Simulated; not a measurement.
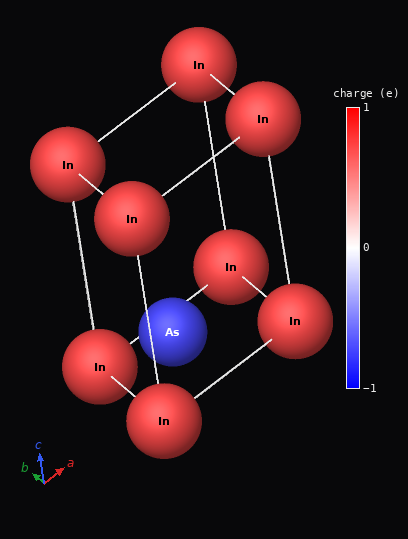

Structure drawing (spheres-only), viewed slightly off an axis. Thin lines show the simulation cell, with boundary atoms drawn in all their periodic places. The atoms of this InAs cell are coloured by their Bader charge.

Run with an electronic-structure code, DFT PBEsol, scalar-relativistic, plane waves, PAW and these settings: a 420 eV plane-wave basis, a 12×12×12 grid in reciprocal space, Gaussian smearing of 0.1 eV, no spin polarisation.

Which atoms are positive and which negative?

Answer. Most positive: In; most negative: As. Charges: about In +0.7 e; As -0.7 e.

The model was built from a structure as deposited in the Crystallography Open Database. Earlier steps of the study may have refined or changed the cell and positions. It was the input of a calculation with the program.

A run of the PBEsol single point behind this (2 atoms in its input) took 45 s of wall time on one thread of Arm Neoverse V1, with a peak memory of 0.4 GiB. The host was shared, so the time is rough. The program was a development build.
